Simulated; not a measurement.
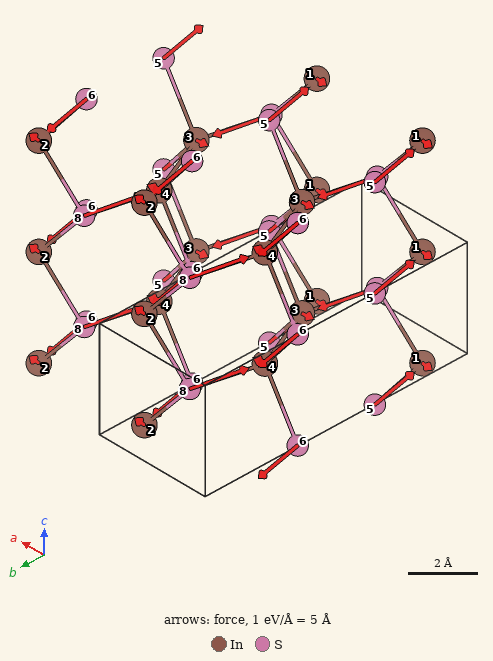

Starting geometry of solid InS (built on the measured structure type) with the computed forces as red arrows. Style: ball-and-stick. Shown: the cell of the calculation, repeated 2 × 1 × 2 with one cell outlined, from a free direction.

All numbers below come from an electronic-structure code, DFT, PBE, plane waves, PAW.

Input
```yaml
crystal:
  lattice:
    - [4.443, 0.0, 0.0]
    - [0.0, 10.642, 0.0]
    - [0.0, 0.0, 3.94]
  atoms:
    - { symbol: In, position: [0.125, 0.121, 0.0] }
    - { symbol: In, position: [0.875, 0.879, 0.0] }
    - { symbol: In, position: [0.625, 0.379, 0.5] }
    - { symbol: In, position: [0.375, 0.621, 0.5] }
    - { symbol: S, position: [0.995, 0.355, 0.0] }
    - { symbol: S, position: [0.005, 0.645, 0.0] }
    - { symbol: S, position: [0.495, 0.145, 0.5] }
    - { symbol: S, position: [0.505, 0.855, 0.5] }
kpoints:
  mp_grid: { grid: [6, 2, 6] }
hamiltonian:
  xc: pbe
scf:
  occupations: { method: fermi_dirac, width: 0.02 }
relax:
  f_tol: 0.005
  cell: {}
```

Launched with:
```bash
dft run input.yaml --threads 2 --pin off --max-ram 29491MiB --backend cpu --events-out ev --progress --plain --runs-dir out
```

Is this structure relaxed? If not, where do the atoms go?

It isn't relaxed: the largest force vector, on S atoms, is 0.42 eV/Å. The final displacements have little in common with the starting forces (cosine between the two patterns 0.25). The largest moves relative to the cell, 0.26 Å, are those of S5, S6, S7 and S8. S5 goes roughly along [−3 −1 0]. By element the largest moves are S 0.26 Å, In 0.02 Å. The drawn cell changes as follows: a 4.443 → 4.851 Å (+9.2 %), b 10.642 → 10.716 Å (+0.7 %), c 3.940 → 4.003 Å (+1.6 %); the volume changes by +11.7 %. Near-neighbour distances that change, for instance: In1–In2 2.805 → 2.835 Å, In1–S5 2.556 → 2.545 Å. Bond angles that change, for instance: In3–In4–S8 143.6° → 136.1°, In2–S6–In4 103.9° → 110.0°, In3–In4–S6 110.1° → 112.7°. The space group stays Pnnm (No. 58). After 7 accepted moves (8 points after the start) the energy has fallen by 0.176 eV per cell of the calculation. Largest force component: 0.41 eV/Å at the start, 0.002 eV/Å at the end. Pressure: 2.27 GPa at the start and 0.00 GPa at the end. The SCF was repeated once at an unchanged geometry on a basis and grid sized afresh for the cell, which shifted the energy by 4.7 meV per cell of the calculation at most. Cost: 48 s on 2 threads of AMD EPYC 7R13 Processor (Zen 3) (shared host), peak memory 0.76 GiB.
